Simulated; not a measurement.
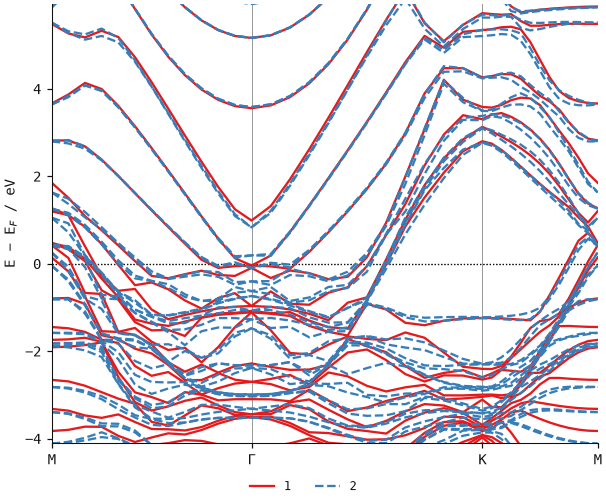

Band structures of a (001) slab cut from LiPt (P-6m2), ended by Pt above and Li below, 6 atoms in the cell, by two methods on the same cell. Each is counted from its own Fermi level.

Which curve is which? The methods: PBEsol+SOC, PBEsol.

Answer. 1 is PBEsol; 2 is PBEsol+SOC. PBEsol gives a metal and PBEsol+SOC gives a metal. Spin-orbit coupling splits levels that are degenerate without it.

Settings. PBEsol: DFT PBEsol, scalar-relativistic, plane waves, PAW, no spin polarisation, 15×15×1 k mesh, 420 eV cutoff. PBEsol+SOC: DFT PBEsol, spin-orbit coupling, plane waves, PAW, 15×15×1 k mesh, 420 eV cutoff.

Cost: of two timed runs behind this (inputs of 6 atoms), the shorter took 27 s of wall time and the longer 3.1 min, on 2 threads of Arm Neoverse V2. The hosts were shared, so the times are rough. The program was a development build.
